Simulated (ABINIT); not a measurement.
## Dielectric calculation of BP (part 1 of 2)

The run: dielectric calculation of BP (F-43m, 2 atoms in the cell). Method and program: Kohn-Sham DFT of a periodic cell, PBE, PseudoDojo NC SR PBE v0.4.1 standard, no spin polarisation (ABINIT 10.8.3).

The structure derives from an entry of the Crystallography Open Database.

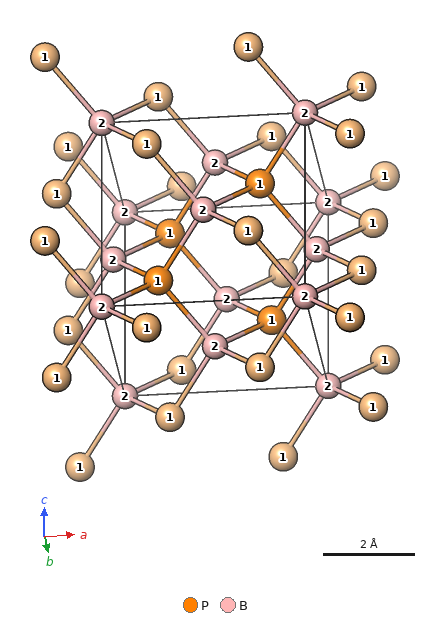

**Figure 1.** The structure (ball-and-stick view of the cell 4 times as large as that of the calculation, set on its symmetry axes, seen at an oblique angle; neighbours outside the cell are drawn fainter; atoms are numbered from 1 in the order of the input). An atom can appear more than once, as a periodic image. Near neighbours in the periodic cell (some may lie outside the picture): P has 4 B at 1.97 Å; B has 4 P at 1.97 Å.

Input
```
ndtset 3

pp_dirpath "./"
pseudos "P.upf, B.upf"

acell 6.0638487579 6.0638487579 6.0638487579
rprim
     0.0000000000     0.7071067812     0.7071067812
     0.7071067812     0.0000000000     0.7071067812
     0.7071067812     0.7071067812     0.0000000000
ntypat 2
znucl 15 5
natom 2
typat 1 2
xred
            3/4            3/4            3/4
            0.0            0.0            0.0

ecut 28.0

ngkpt 4 4 4
nshiftk 4
shiftk
     0.5000000000     0.5000000000     0.5000000000
     0.5000000000     0.0000000000     0.0000000000
     0.0000000000     0.5000000000     0.0000000000
     0.0000000000     0.0000000000     0.5000000000

ixc 11

nband 4
occopt 1

nstep 80
diemac 6.0

prteig 0
prtebands 0
prtwf 0
prtden 0
prtpot 0

kptopt1 1
tolvrs1 1.0e-15
prtwf1 1

iscf2 -3
rfelfd2 2
rfdir2 1 1 1
getwfk2 1
kptopt2 2
nqpt2 1
qpt2 0.0 0.0 0.0
tolwfr2 1.0e-18
prtwf2 1

rfelfd3 3
rfdir3 1 1 1
getwfk3 1
getddk3 2
kptopt3 2
nqpt3 1
qpt3 0.0 0.0 0.0
tolvrs3 1.0e-9
```

File mrgddb.in
```
merged_DDB
BP
2
runo_DS1_DDB
runo_DS3_DDB
```

File anaddb.abi
```
ddb_filepath "merged_DDB"
output_file "anaddb.abo"
outdata_prefix "ana"
asr 1
chneut 1
dipdip 1
dieflag 2
enunit 0
```

Run on 4 threads of Arm Neoverse V1, 24 GiB of memory available, shared host.

Launch command:
```bash
mpirun --bind-to none -np 4 abinit run.abi > log 2>&1
mrgddb < mrgddb.in > mrgddb.log 2>&1
anaddb anaddb.abi > anaddb.log 2>&1
```

The program's output
```
.Version 10.8.3 of ABINIT
 DATASET    1 : space group F-4 3 m (#216); Bravais cF (face-center cubic)
================================================================================
 Values of the parameters that define the memory need for DATASET  1.
     intxc =       0    ionmov =       0      iscf =       7    lmnmax =       6
     lnmax =       6     mgfft =      30  mpssoang =       3    mqgrid =    3001
     natom =       2  nloc_mem =       1    nspden =       1   nspinor =       1
    nsppol =       1      nsym =      24    n1xccc =    2501    ntypat =       2
    occopt =       1   xclevel =       2
       mpw =        1128          nfft =       27000          nkpt =          10
================================================================================
================================================================================

 DATASET    2 : space group F-4 3 m (#216); Bravais cF (face-center cubic)
================================================================================
 Values of the parameters that define the memory need for DATASET  2 (RF).
     intxc =       0      iscf =      -3    lmnmax =       6     lnmax =       6
     mgfft =      30  mpssoang =       3    mqgrid =    3001     natom =       2
  nloc_mem =       1    nspden =       1   nspinor =       1    nsppol =       1
      nsym =      24    n1xccc =    2501    ntypat =       2    occopt =       1
   xclevel =       2
      nfft =       27000          nkpt =         128
================================================================================
================================================================================

 DATASET    3 : space group F-4 3 m (#216); Bravais cF (face-center cubic)
================================================================================
 Values of the parameters that define the memory need for DATASET  3 (RF).
     intxc =       0      iscf =       7    lmnmax =       6     lnmax =       6
     mgfft =      30  mpssoang =       3    mqgrid =    3001     natom =       2
  nloc_mem =       1    nspden =       1   nspinor =       1    nsppol =       1
      nsym =      24    n1xccc =    2501    ntypat =       2    occopt =       1
   xclevel =       2
      nfft =       27000          nkpt =         128
================================================================================
================================================================================

--------------------------------------------------------------------------------
------------- Echo of variables that govern the present computation ------------
--------------------------------------------------------------------------------
 -outvars: echo values of preprocessed input variables --------
            acell      6.0638487579E+00  6.0638487579E+00  6.0638487579E+00 Bohr
              amu      3.09737620E+01  1.08110000E+01
           diemac      6.00000000E+00
             ecut      2.80000000E+01 Hartree
           getddk1          0
           getddk2          0
           getddk3          2
           getwfk1          0
           getwfk2          1
           getwfk3          1
             iscf1          7
             iscf2         -3
             iscf3          7
              ixc          11
           jdtset        1    2    3
                       outvar_i_n : Printing only first  50 k-points.
           kptopt1          1
           kptopt2          2
           kptopt3          2
         kptrlatt        4   -4    4     -4    4    4     -4   -4    4
          kptrlen      3.43023086E+01
            natom           2
            nband1          4
            nband2          4
            nband3          4
           ndtset           3
            ngfft          30      30      30
             nkpt1         10
             nkpt2        128
             nkpt3        128
             nqpt1          0
             nqpt2          1
             nqpt3          1
            nstep          80
             nsym          24
           ntypat           2
        optdriver1          0
        optdriver2          1
        optdriver3          1
           prtden           0
        prtebands           0
           prteig           0
            prtwf1          1
            prtwf2          1
            prtwf3          0
           rfelfd1          0
           rfelfd2          2
           rfelfd3          3
            rprim      0.0000000000E+00  7.0710678120E-01  7.0710678120E-01
                       7.0710678120E-01  0.0000000000E+00  7.0710678120E-01
                       7.0710678120E-01  7.0710678120E-01  0.0000000000E+00
           shiftk      5.00000000E-01  5.00000000E-01  5.00000000E-01
          spgroup         216
           tolvrs1     1.00000000E-15
           tolvrs2     0.00000000E+00
           tolvrs3     1.00000000E-09
           tolwfr1     0.00000000E+00
           tolwfr2     1.00000000E-18
           tolwfr3     0.00000000E+00
            typat      1  2
                       outvars : Printing only first  50 k-points.
           xangst      3.4034999978E+00  3.4034999978E+00  3.4034999978E+00
                       0.0000000000E+00  0.0000000000E+00  0.0000000000E+00
            xcart      6.4316828653E+00  6.4316828653E+00  6.4316828653E+00
                       0.0000000000E+00  0.0000000000E+00  0.0000000000E+00
             xred      7.5000000000E-01  7.5000000000E-01  7.5000000000E-01
                       0.0000000000E+00  0.0000000000E+00  0.0000000000E+00
            znucl       15.00000    5.00000

================================================================================

 chkinp: Checking input parameters for consistency, jdtset=   1.

 chkinp: Checking input parameters for consistency, jdtset=   2.

 chkinp: Checking input parameters for consistency, jdtset=   3.

================================================================================
== DATASET  1 ==================================================================

--- !DatasetInfo
iteration_state: {dtset: 1, }
dimensions: {natom: 2, nkpt: 10, mband: 4, nsppol: 1, nspinor: 1, nspden: 1, mpw: 1128, }
cutoff_energies: {ecut:  28.0, pawecutdg:  -1.0, }
electrons: {nelect:   8.00000000E+00, charge:   0.00000000E+00, occopt:   1.00000000E+00, tsmear:   1.00000000E-02, }
meta: {optdriver: 0, ionmov: 0, optcell: 0, iscf: 7, paral_kgb: 0, }
...

 Exchange-correlation functional for the present dataset will be:
  GGA: Perdew-Burke-Ernzerhof functional - ixc=11
  J.P.Perdew, K.Burke, M.Ernzerhof, PRL 77, 3865 (1996)

 Real(R)+Recip(G) space primitive vectors, cartesian coordinates (Bohr,Bohr^-1):
 R(1)=  0.0000000  4.2877886  4.2877886  G(1)= -0.1166102  0.1166102  0.1166102
 R(2)=  4.2877886  0.0000000  4.2877886  G(2)=  0.1166102 -0.1166102  0.1166102
 R(3)=  4.2877886  4.2877886  0.0000000  G(3)=  0.1166102  0.1166102 -0.1166102
 Unit cell volume ucvol=  1.5766311E+02 bohr^3
 Angles (23,13,12)=  6.00000000E+01  6.00000000E+01  6.00000000E+01 degrees

 getcut: wavevector=  0.0000  0.0000  0.0000  ngfft=  30  30  30
         ecut(hartree)=     28.000   => boxcut(ratio)=   2.07927

--- Pseudopotential description ------------------------------------------------
- pspini: atom type   1  psp file is ./P.upf
  15.00000   5.00000  171031                  znucl, zion, pspdat
12 -101130 2 -1 1298                          pspcod,pspxc,lmax,lloc,mmax
     nproj     2     2     2

- pspini: atom type   2  psp file is ./B.upf
   5.00000   3.00000  171031                  znucl, zion, pspdat
12 -101130 1 -1 1534                          pspcod,pspxc,lmax,lloc,mmax
     nproj     2     2     0

   9.15804030E+01                                ecore*ucvol(ha*bohr**3)
--------------------------------------------------------------------------------

================================================================================

--- !BeginCycle
iteration_state: {dtset: 1, }
solver: {iscf: 7, nstep: 80, nline: 4, wfoptalg: 0, }
tolerances: {tolvrs: 1.00E-15, }
...

     iter   Etot(hartree)      deltaE(h)  residm     vres2
 ETOT  1  -9.8740607500432    -9.874E+00 3.869E-02 6.416E+01
 ETOT  2  -9.8923148519751    -1.825E-02 3.839E-06 1.319E+01
 ETOT  3  -9.8961895650095    -3.875E-03 3.157E-05 2.446E-01
 ETOT  4  -9.8962569023447    -6.734E-05 5.170E-07 9.290E-04
 ETOT  5  -9.8962570317396    -1.294E-07 7.189E-09 1.716E-05
 ETOT  6  -9.8962570331850    -1.445E-09 5.804E-11 2.232E-07
 ETOT  7  -9.8962570332029    -1.788E-11 5.182E-13 2.762E-09
 ETOT  8  -9.8962570332032    -2.842E-13 9.041E-15 2.435E-11
 ETOT  9  -9.8962570332032     0.000E+00 4.515E-17 2.853E-13
 ETOT 10  -9.8962570332032     0.000E+00 1.382E-18 3.239E-15
 ETOT 11  -9.8962570332032     1.776E-14 6.454E-21 1.646E-17

 At SCF step   11       vres2   =  1.65E-17 < tolvrs=  1.00E-15 =>converged.

 Cartesian components of stress tensor (hartree/bohr^3)
  sigma(1 1)= -1.61924075E-05  sigma(3 2)=  0.00000000E+00
  sigma(2 2)= -1.61924075E-05  sigma(3 1)=  0.00000000E+00
  sigma(3 3)= -1.61924075E-05  sigma(2 1)=  0.00000000E+00

--- !ResultsGS
iteration_state: {dtset: 1, }
comment   : Summary of ground state results
lattice_vectors:
- [  0.0000000,   4.2877886,   4.2877886, ]
- [  4.2877886,   0.0000000,   4.2877886, ]
- [  4.2877886,   4.2877886,   0.0000000, ]
lattice_lengths: [   6.06385,    6.06385,    6.06385, ]
lattice_angles: [ 60.000,  60.000,  60.000, ] # degrees, (23, 13, 12)
lattice_volume:   1.5766311E+02
convergence: {deltae:  1.776E-14, res2:  1.646E-17, residm:  6.454E-21, diffor: null, }
etotal    :  -9.89625703E+00
entropy   :   0.00000000E+00
fermie    :   2.51370125E-01
cartesian_stress_tensor: # hartree/bohr^3
- [ -1.61924075E-05,   0.00000000E+00,   0.00000000E+00, ]
- [  0.00000000E+00,  -1.61924075E-05,   0.00000000E+00, ]
- [  0.00000000E+00,   0.00000000E+00,  -1.61924075E-05, ]
pressure_GPa:   4.7640E-01
xred      :
- [  7.5000E-01,   7.5000E-01,   7.5000E-01,  P]
- [  0.0000E+00,   0.0000E+00,   0.0000E+00,  B]
cartesian_forces: # hartree/bohr
- [ -9.81218660E-31,  -9.81218660E-31,   2.94365598E-30, ]
- [  9.81218660E-31,   9.81218660E-31,  -2.94365598E-30, ]
force_length_stats: {min:   3.25433413E-30, max:   3.25433413E-30, mean:   3.25433413E-30, }
...

 Integrated electronic density in atomic spheres:
 ------------------------------------------------
 Atom  Sphere_radius  Integrated_density
    1        2.00000          2.92731265
    2        2.00000          2.70646068
================================================================================

 ----iterations are completed or convergence reached----

 Mean square residual over all n,k,spin=   29.990E-22; max=  64.545E-22
 reduced coordinates (array xred) for    2 atoms
       0.750000000000      0.750000000000      0.750000000000
       0.000000000000      0.000000000000      0.000000000000
 rms dE/dt=  1.1900E-29; max dE/dt=  1.6829E-29; dE/dt below (all hartree)
    1      -0.000000000000     -0.000000000000      0.000000000000
    2       0.000000000000      0.000000000000      0.000000000000

 cartesian coordinates (angstrom) at end:
    1      3.40349999777549     3.40349999777549     3.40349999777549
    2      0.00000000000000     0.00000000000000     0.00000000000000

 cartesian forces (hartree/bohr) at end:
    1     -0.00000000000000    -0.00000000000000     0.00000000000000
    2      0.00000000000000     0.00000000000000    -0.00000000000000
 frms,max,avg= 1.8788907E-30 2.9436560E-30   0.000E+00  0.000E+00  0.000E+00 h/b

 cartesian forces (eV/Angstrom) at end:
    1     -0.00000000000000    -0.00000000000000     0.00000000000000
    2      0.00000000000000     0.00000000000000    -0.00000000000000
 frms,max,avg= 9.6616444E-29 1.5136888E-28   0.000E+00  0.000E+00  0.000E+00 e/A
 length scales=  6.063848757900  6.063848757900  6.063848757900 bohr
              =  3.208850570866  3.208850570866  3.208850570866 angstroms
 Fermi (or HOMO) energy (hartree) =   0.25137   Average Vxc (hartree)=  -0.39957
 Eigenvalues (hartree) for nkpt=  10  k points:
 kpt#   1, nband=  4, wtk=  0.09375, kpt= -0.1250 -0.2500  0.0000 (reduced coord)
  -0.26362    0.12765    0.19679    0.21119
 prteigrs : prtvol=0 or 1, do not print more k-points.

--- !EnergyTerms
iteration_state     : {dtset: 1, }
comment             : Components of total free energy in Hartree
kinetic             :  4.64077356609990E+00
hartree             :  6.30475522210232E-01
xc                  : -3.32207398491241E+00
Ewald energy        : -1.04916197705548E+01
psp_core            :  5.80861331190115E-01
local_psp           : -2.96740540816926E+00
non_local_psp       :  1.03273171093307E+00
total_energy        : -9.89625703320320E+00
total_energy_eV     : -2.69290872519998E+02
band_energy         :  2.27620475775755E-01
...

 Cartesian components of stress tensor (hartree/bohr^3)
  sigma(1 1)= -1.61924075E-05  sigma(3 2)=  0.00000000E+00
  sigma(2 2)= -1.61924075E-05  sigma(3 1)=  0.00000000E+00
  sigma(3 3)= -1.61924075E-05  sigma(2 1)=  0.00000000E+00

-Cartesian components of stress tensor (GPa)         [Pressure=  4.7640E-01 GPa]
- sigma(1 1)= -4.76397076E-01  sigma(3 2)=  0.00000000E+00
- sigma(2 2)= -4.76397076E-01  sigma(3 1)=  0.00000000E+00
- sigma(3 3)= -4.76397076E-01  sigma(2 1)=  0.00000000E+00
```
